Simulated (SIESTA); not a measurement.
**A series of single points on BAs**

System: BAs (F-43m, 2 atoms in the cell).
Method: Kohn-Sham DFT of a periodic cell, PBEsol, PseudoDojo 0.4 standard, converted to PSML, no spin polarisation (SIESTA 5.4.2).

The 7 runs differ only in the geometry, by an even scaling of the cell at fixed fractional positions. The structure derives from an entry of the Crystallography Open Database.

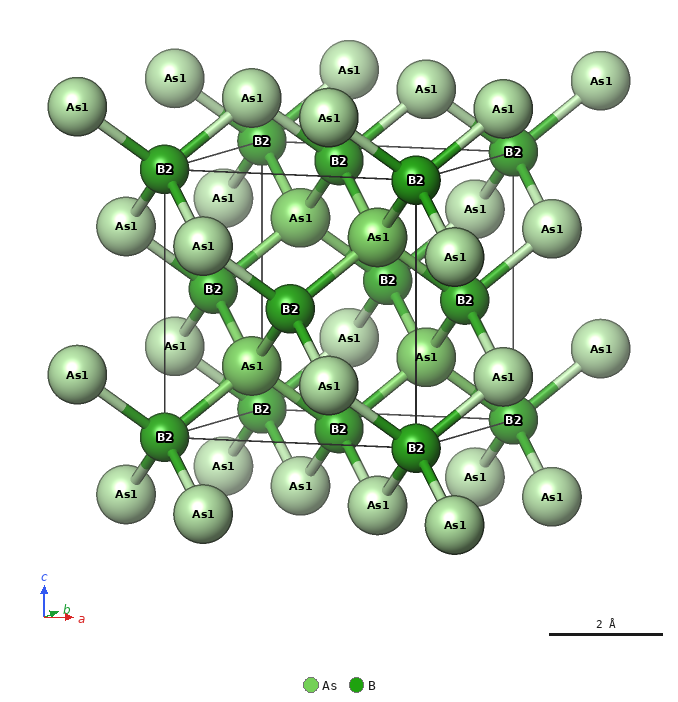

Figure 1. The structure of run 4 (ball-and-stick view of the cell 4 times as large as that of the calculation, set on its symmetry axes, seen slightly off an axis; neighbours outside the cell are drawn fainter; atoms are numbered from 1 in the order of the input). An atom can appear more than once, as a periodic image.

**Input of run 4**
```
SystemName                      BAs
SystemLabel                     BAs
NumberOfSpecies                 2
NumberOfAtoms                   2
%block ChemicalSpeciesLabel
  1  33 As
  2   5 B
%endblock ChemicalSpeciesLabel

LatticeConstant                 1.0 Ang
%block LatticeVectors
     0.0000000000     2.3885000000     2.3885000000
     2.3885000000     0.0000000000     2.3885000000
     2.3885000000     2.3885000000     0.0000000000
%endblock LatticeVectors
AtomicCoordinatesFormat         Fractional
%block AtomicCoordinatesAndAtomicSpecies
     0.7500000000     0.7500000000     0.7500000000  1  As
     0.0000000000     0.0000000000     0.0000000000  2  B
%endblock AtomicCoordinatesAndAtomicSpecies

%block kgrid.MonkhorstPack
   10   0   0  0.0
    0  10   0  0.0
    0   0  10  0.0
%endblock kgrid.MonkhorstPack
XC.Functional                   GGA
XC.Authors                      PBEsol
PAO.BasisSize                   DZP
PAO.EnergyShift                 0.003 Ry
Mesh.Cutoff                     500 Ry
OccupationFunction              FD
ElectronicTemperature           0.05 eV
MaxSCFIterations                120
SCF.MustConverge                false
SCF.Mixer.Method                Pulay
SCF.Mixer.Weight                0.25
SCF.Mixer.History               8
SCF.DM.Tolerance                5.0e-05
SCF.H.Tolerance                 1.0e-03 eV
WriteForces                     true
Charge.Mulliken                 end
Charge.Hirshfeld                end
Charge.Voronoi                  end
SaveRho                         true
SaveElectrostaticPotential      true
%block PAO.Basis
  As 4
  n=4 0 2
    5.501 0.000
  n=4 1 2
    7.312 0.000
  n=3 2 2
    2.890 0.000
  n=4 2 1
    7.312
%endblock PAO.Basis
```

Command:
```bash
siesta BAs.fdf > BAs.out 2>&1
```

Lattice vectors (Å) and fractional positions of run 4:
```
   0.000000    2.388500    2.388500
   2.388500    0.000000    2.388500
   2.388500    2.388500    0.000000
As  0.750000  0.750000  0.750000
B   0.000000  0.000000  0.000000
```

Run 2 has the same physical settings and fractional positions; its lattice vectors (Å) are:
```
   0.000000    2.356219    2.356219
   2.356219    0.000000    2.356219
   2.356219    2.356219    0.000000
```

**Results, with one run withheld**

| run | volume per atom (Å³) | free energy per atom, from the lowest run given (meV) | pressure (GPa) | gap on the mesh (eV) |
| --- | --- | --- | --- | --- |
| 1 | 12.809 | 31.09 | 11.12 | 1.19 |
| 2 | 13.081 | ? | ? | ? |
| 3 | 13.354 | 5.28 | 4.44 | 1.22 |
| 4 | 13.626 | 0.30 | 1.48 | 1.24 |
| 5 | 13.899 | 0.00 | −1.07 | 1.26 |
| 6 | 14.171 | 3.68 | −3.24 | 1.27 |
| 7 | 14.444 | 11.12 | −5.50 | 1.29 |

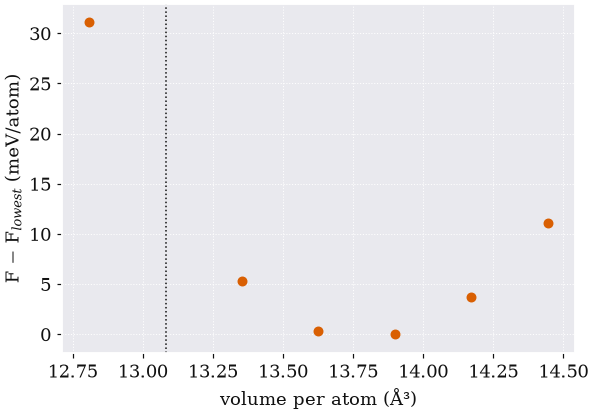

Figure 2. Free energy per atom of the runs given; the dotted line marks run 2.

Estimate the energy of run 2 from the others.

A cubic polynomial in V^(−2/3) (the Birch–Murnaghan form), fitted to the 6 runs given, misses them by at most 0.03 meV per atom. With x = V^(−2/3) − 0.17466 Å⁻², it reads F = −0.19789 + 585.37 x + 4.0964e+05 x² + 6.8195e+05 x³ (meV per atom). At run 2 it gives 15.34 meV per atom, and the run itself gives 15.36. The slope of the fit gives a pressure −dF/dV of 7.54 GPa there, and the run prints 7.46 GPa. The two needn't agree exactly: the fit is approximate, and the printed stress carries an error of its own. The fit has its minimum at 13.784 Å³ per atom, where V d²F/dV² gives 128 GPa: the bulk modulus at this level, since symmetry fixes the shape and the positions. The gap on the mesh goes, without turning, from 1.19 eV in run 1 to 1.29 eV in run 7; run 2 has 1.20 eV. These are gaps of this functional on this mesh, which can miss the band edges; they aren't the measured gap.

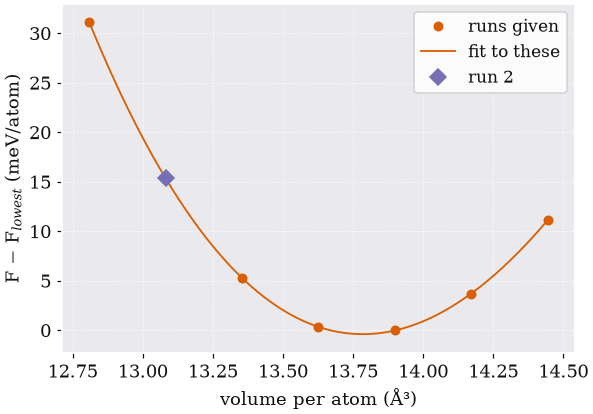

Figure 3. The fit and the withheld run.

**Some lines of the output (run 2)**
```
[...]
outcell: Cell volume (Ang**3)        :     26.1624
stepf: Fermi-Dirac step function
siesta: Etot    =     -2961.186879
siesta: FreeEng =     -2961.186879
        iscf     Eharris(eV)        E_KS(eV)     FreeEng(eV)     dDmax    Ef(eV) dHmax(eV)
siesta: E_KS(eV) =            -2961.9422
siesta: E_KS - E_eggbox =     -2961.9422
siesta: Etot    =     -2961.942198
siesta: FreeEng =     -2961.942198
siesta:         Fermi =      -4.591141
siesta: Cell volume =         26.162363 Ang**3
    Orbital volume contribution        =           1.867511 eV
```

Notes: Points of doubt noted for this run: mulliken charges of long orbitals. With a small basis of atomic orbitals these values can differ much from converged plane-wave results.

Timing: 7 timed runs behind this (PBEsol single point; inputs of 2 atoms) took 37 to 43 s of wall time each (median 41 s), on one thread of Arm Neoverse V2. The hosts were shared, so the times are rough.
